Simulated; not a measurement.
**Two runs on TaN**

System: TaN (C222₁, 4 atoms in the cell).
Method of run 1: DFT PBEsol, scalar-relativistic, plane waves, PAW, PAW set soft_1, no spin polarisation.

The structure derives from an entry of the Crystallography Open Database. Text and figures count atoms from 1; the logs count them from 0 in places.

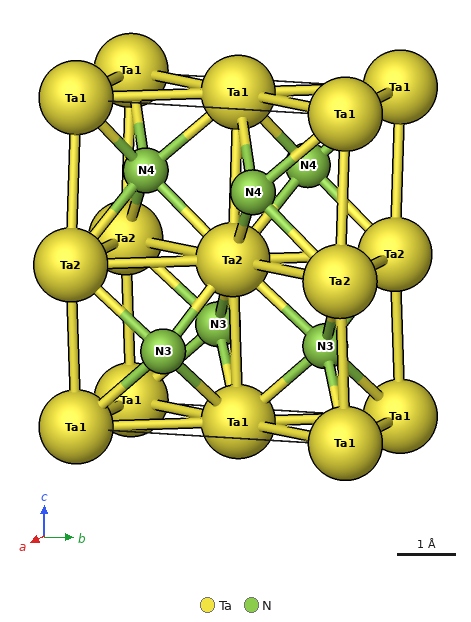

Figure 1. The structure as given in the input (ball-and-stick view of the cell 2 times as large as that of the calculation, set on its symmetry axes, seen slightly off an axis; atoms are numbered from 1 in the order of the input). An atom can appear more than once, as a periodic image.

### Input, run 1
```yaml
crystal:
  lattice:
    - [2.8891806446, 0.0, 0.0]
    - [-1.4445903223, 2.5021038344, 0.0]
    - [0.0, 0.0, 5.8600190937]
  atoms:
    - { symbol: Ta, position: [-0.0491488825, 0.0, 0.0] }
    - { symbol: Ta, position: [0.0491488825, 0.0, 0.5] }
    - { symbol: "N", position: [0.3333333333, 0.6666666667, 0.25] }
    - { symbol: "N", position: [0.6666666667, 0.3333333333, 0.75] }
basis:
  ecutwfc: 520.0
kpoints:
  mp_grid: { grid: [15, 15, 8] }
hamiltonian:
  xc: pbesol
  pseudopotentials: { kind: paw, paw: { folder: soft_1 } }
scf:
  occupations: { method: gaussian, width: 0.15 }
output:
  forces: true
  stress: true
  eigenvalues: true
```

Launched with:
```bash
dft run input.yaml --threads 2 --pin off --max-ram 4096MiB --backend cpu --events-out ev --progress --plain --runs-dir out
```

Hardware: 2 threads of Arm Neoverse N1, 98 GiB of memory available, shared host.

### Output, shortened to warnings, some set-up lines, iterations and results (run 1)
```
Warning: [file] the record states the generating functional pbe (its physics header spells it `PBE`), which answers neither for hamiltonian.xc's functional nor for the pbesol family's — results may be inconsistent (PPs are generated against a specific XC)
Warning: [file] the record states the generating functional pbe (its physics header spells it `PBE`), which answers neither for hamiltonian.xc's functional nor for the pbesol family's — results may be inconsistent (PPs are generated against a specific XC)
Basis set: ecut = 520 eV, 1125 PW (Γ), exchange–correlation on 48×48×90 points (8 copies of the dense FFT grid, shifted against one another)
Symmetry: 4 space group operations
k-points: 320 of 1800 (time reversal used)
Initial density: superposition of atomic densities (chi_scale 0.1, normalization cell, long waves kept (reshape's long-wave potential 0.00 eV rms))
[...]
SCF iter   1: F=—  HF=-20376.051641 eV  |F-HF|=—  |Δ(HF+E_count)|=         —  Δρ=4.27e-2  dr2=4.65e-1  ethr=3.10e-3  ⟨swp⟩=4.9  Hψ=29728  notcnv=0
SCF iter   2: F=—  HF=-20376.019577 eV  |F-HF|=—  |Δ(HF+E_count)|=   3.21e-2  Δρ=2.62e-2  dr2=1.46e-1  ethr=1.29e-3  ⟨swp⟩=1.0  Hψ=9602  notcnv=0
SCF iter   3: F=—  HF=-20376.007643 eV  |F-HF|=—  |Δ(HF+E_count)|=   1.19e-2  Δρ=7.27e-3  dr2=2.38e-2  ethr=4.05e-4  ⟨swp⟩=1.3  Hψ=8051  notcnv=0
SCF iter   4: F=—  HF=-20376.002705 eV  |F-HF|=—  |Δ(HF+E_count)|=   4.94e-3  Δρ=1.68e-3  dr2=1.26e-3  ethr=6.62e-5  ⟨swp⟩=2.0  Hψ=10092  notcnv=0
SCF iter   5: F=—  HF=-20376.002501 eV  |F-HF|=—  |Δ(HF+E_count)|=   2.04e-4  Δρ=2.52e-4  dr2=2.19e-5  ethr=3.50e-6  ⟨swp⟩=2.4  Hψ=9860  notcnv=0
SCF iter   6: F=—  HF=-20376.002502 eV  |F-HF|=—  |Δ(HF+E_count)|=   1.21e-6  Δρ=5.04e-5  dr2=1.20e-6  ethr=6.09e-8  ⟨swp⟩=2.0  Hψ=9924  notcnv=0
SCF iter   7: F=-20376.002502 eV  HF=-20376.002502 eV  |F-HF|=1.38e-8  |Δ(HF+E_count)|=   1.54e-7  Δρ=7.83e-6  dr2=2.51e-8  ethr=2.78e-10  ⟨swp⟩=6.3  Hψ=31632  notcnv=0
SCF 1 converged in 7 iterations: F = -20376.002502 eV  dr2 = 2.51e-8
SCF converged after 7 iterations
Free energy (F): -20376.002502 eV
Harris-Foulkes:  -20376.002502 eV  (|F-HF|=1.38e-8)
Internal energy: -20375.988562 eV  (E = F + TS)
E sigma→0 (E₀):  -20375.995532 eV
Entropy (-TS):   -0.013940 eV (-3.485 meV/atom)
Fermi energy:    20.389848 eV
--- Per-component energies (eV) ---
  E_band       = -96.533908
  E_kinetic    = 1050.236903
  E_local      = -1156.349405  (includes V_loc(G=0)·N_el)
  E_nonlocal   = 53.262865
  E_hartree    = 414.077021
  E_xc         = -758.743643
  E_vxc        = -621.317535  (∫ρ·V_xc dr)
  E_paw        = -16609.273090  (= ΣΔE_a)
  E_vpaw       = -250.520143  (= ΣTr[D̂ρ^β])
  E_aug_tail   = 0.000012  (compensation charges beyond the density's cutoff)
  E_ewald      = -3369.682848
  E_core_change = 0.483623  (= ΣΔE_core)
  E_smearing   = -0.013940  (= −TS)
  E_closure    = -0.000000  (closes the sum)
  Σ components = -20376.002502   (vs F -20376.002502, Δ=0.00e0)
--- Forces (eV/Å), atoms counted from 1 ---
  atom   1  Ta     2.00227037     0.00000000    -0.00000000
  atom   2  Ta    -2.00227037     0.00000000     0.00000000
  atom   3  N     -0.00000000    -0.12307807     0.00000000
  atom   4  N     -0.00000000     0.12307807    -0.00000000
  max |Σ_I F_I| component: 1.67e-16 eV/Å
--- Stress (GPa, compression-positive) ---
        3.197379       0.000000      -0.000000
        0.000000       1.557972      -0.000000
       -0.000000      -0.000000       5.150824
  P = ⅓ Tr σ = 3.3021 GPa (33.021 kbar)
```

For run 2 the input was changed thus:
```diff
-basis:
-  ecutwfc: 520.0
-  xc: pbesol
+  xc: rpbe
```

Predict how the results change.

The total energies belong to different methods, so their difference says nothing on which is more stable or more accurate. The pressure goes from 3.30 to 17.95 GPa. The functional changes from PBEsol to RPBE. The number of SCF iterations is the same. The plane waves at Γ go from 1125 to 799.

### Output, shortened to warnings, some set-up lines, iterations and results (run 2)
```
Basis set: ecut = 420 eV, 799 PW (Γ), exchange–correlation on 40×40×80 points (8 copies of the dense FFT grid, shifted against one another)
Symmetry: 4 space group operations
k-points: 320 of 1800 (time reversal used)
Initial density: superposition of atomic densities (chi_scale 0.1, normalization cell, long waves kept (reshape's long-wave potential 0.00 eV rms))
[...]
SCF iter   1: F=—  HF=-20665.787145 eV  |F-HF|=—  |Δ(HF+E_count)|=         —  Δρ=4.76e-2  dr2=7.12e-1  ethr=3.10e-3  ⟨swp⟩=4.9  Hψ=29180  notcnv=0
SCF iter   2: F=—  HF=-20665.735594 eV  |F-HF|=—  |Δ(HF+E_count)|=   5.16e-2  Δρ=2.77e-2  dr2=1.59e-1  ethr=1.98e-3  ⟨swp⟩=2.0  Hψ=10787  notcnv=0
SCF iter   3: F=—  HF=-20665.744516 eV  |F-HF|=—  |Δ(HF+E_count)|=   8.92e-3  Δρ=9.99e-3  dr2=3.28e-2  ethr=4.43e-4  ⟨swp⟩=1.0  Hψ=7040  notcnv=0
SCF iter   4: F=—  HF=-20665.744183 eV  |F-HF|=—  |Δ(HF+E_count)|=   3.33e-4  Δρ=1.78e-3  dr2=1.34e-3  ethr=9.10e-5  ⟨swp⟩=2.1  Hψ=10004  notcnv=0
SCF iter   5: F=—  HF=-20665.744383 eV  |F-HF|=—  |Δ(HF+E_count)|=   2.00e-4  Δρ=3.33e-4  dr2=4.37e-5  ethr=3.72e-6  ⟨swp⟩=2.2  Hψ=10009  notcnv=0
SCF iter   6: F=—  HF=-20665.744372 eV  |F-HF|=—  |Δ(HF+E_count)|=   1.10e-5  Δρ=6.26e-5  dr2=1.61e-6  ethr=1.21e-7  ⟨swp⟩=2.0  Hψ=10036  notcnv=0
SCF iter   7: F=-20665.744372 eV  HF=-20665.744372 eV  |F-HF|=3.15e-8  |Δ(HF+E_count)|=   1.55e-7  Δρ=1.20e-5  dr2=6.37e-8  ethr=2.78e-10  ⟨swp⟩=3.4  Hψ=30936  notcnv=0
SCF 1 converged in 7 iterations: F = -20665.744372 eV  dr2 = 6.37e-8
SCF converged after 7 iterations
Free energy (F): -20665.744372 eV
Harris-Foulkes:  -20665.744372 eV  (|F-HF|=3.15e-8)
Internal energy: -20665.730544 eV  (E = F + TS)
E sigma→0 (E₀):  -20665.737458 eV
Entropy (-TS):   -0.013828 eV (-3.457 meV/atom)
Fermi energy:    20.681760 eV
--- Per-component energies (eV) ---
  E_band       = -88.660570
  E_kinetic    = 1052.664298
  E_local      = -1151.311670  (includes V_loc(G=0)·N_el)
  E_nonlocal   = 45.681611
  E_hartree    = 415.644306
  E_xc         = -766.090009
  E_vxc        = -622.553286  (∫ρ·V_xc dr)
  E_paw        = -16892.545873  (= ΣΔE_a)
  E_vpaw       = -244.431394  (= ΣTr[D̂ρ^β])
  E_aug_tail   = 0.001912  (compensation charges beyond the density's cutoff)
  E_ewald      = -3369.682848
  E_core_change = -0.092270  (= ΣΔE_core)
  E_smearing   = -0.013828  (= −TS)
  E_closure    = 0.000000  (closes the sum)
  Σ components = -20665.744372   (vs F -20665.744372, Δ=0.00e0)
--- Forces (eV/Å), atoms counted from 1 ---
  atom   1  Ta     2.01786755     0.00000000    -0.00000000
  atom   2  Ta    -2.01786755     0.00000000     0.00000000
  atom   3  N     -0.00000000    -0.12866519     0.00000000
  atom   4  N     -0.00000000     0.12866519    -0.00000000
  max |Σ_I F_I| component: 1.67e-16 eV/Å
--- Stress (GPa, compression-positive) ---
       17.141766       0.000000      -0.000000
        0.000000      15.544064      -0.000000
       -0.000000      -0.000000      21.168071
  P = ⅓ Tr σ = 17.9513 GPa (179.513 kbar)
```

### The two runs side by side

```tsv
quantity	run 1	run 2
outcome	converged	converged
free energy per atom (eV)	−5094.0006	−5166.4361
energy per atom, smearing taken to zero (eV)	−5093.9989	−5166.4344
gap on the mesh (eV)	0.00	0.00
pressure (GPa)	3.30	17.95
largest force (eV/Å)	2.002	2.018
SCF iterations	7	7
irreducible k-points	320	320
plane waves at Γ	1125	799
wall time (shared host)	29 s	23 s
```

For both runs: Spin–orbit coupling is left out, which matters for Ta. For run 1: Warnings: the PAW datasets were made with another functional. For run 2: The cell is under a pressure of 18.0 GPa at this level, so it is not at its volume of zero pressure.
